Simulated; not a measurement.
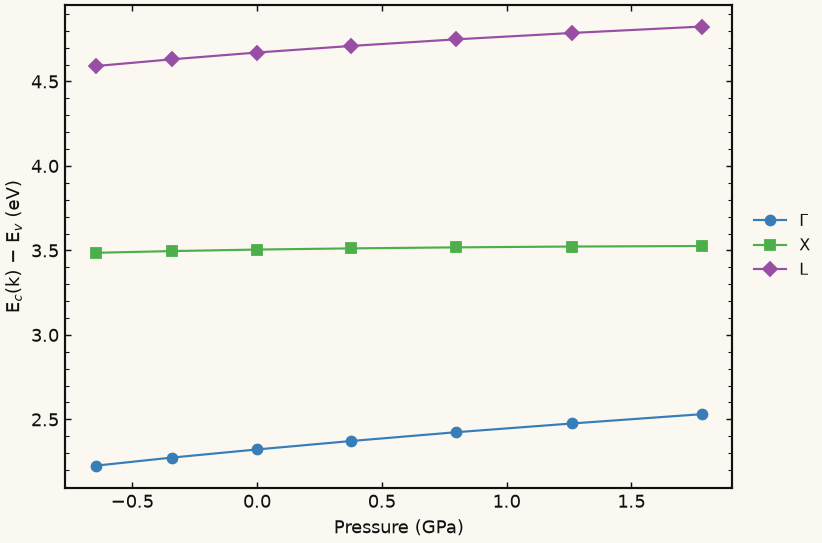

Lowest conduction level at each named k point, counted from the valence-band top at X.

System: antifluorite-type K₂S, space group Fm-3m (No. 225), 3 atoms in the primitive cell. The cell is scaled uniformly. PBE, built-in PAW, no spin polarisation, no spin-orbit coupling, 6×6×6 k mesh, 420 eV cutoff.

**How does each level move from −0.6 GPa to 1.8 GPa?**

Γ rises by 0.30 eV, X rises by 0.04 eV and L rises by 0.24 eV.

**Which of these conduction levels is lowest, and does that change?**

The lowest is the one at Γ, over the whole range, so among these points the gap stays indirect.

**What are the pressure coefficients?**

Straight lines through the points have slopes of +125 at Γ, +16 at X and +96 at L (meV per GPa).

The values:
```
pressure  Γ (eV)  X (eV)  L (eV)  volume (Å³/atom)
−0.6 GPa    2.23    3.49    4.59             36.00
−0.3 GPa    2.27    3.50    4.63             35.32
 0.0 GPa    2.32    3.50    4.67             34.64
 0.4 GPa    2.37    3.51    4.71             33.96
 0.8 GPa    2.42    3.52    4.75             33.28
 1.3 GPa    2.48    3.52    4.79             32.60
 1.8 GPa    2.53    3.53    4.83             31.92
```

LDA, GGA and most meta-GGA functionals understate gaps. The cell is a database's computed one.

Wall-clock times with 3 atoms in the input: PBE single point (6 runs), 1 to 1.4 s each; PBE band structure, 7.8 s. They ran on one thread of Intel Xeon at 2.3 GHz. Launch command: `dft run input.yaml --threads 1 --pin off --max-ram 3584MiB --backend cpu --events-out ev --progress --plain --runs-dir out`. Each time covers all that its run computed. The hosts were shared, and the program was a development build.
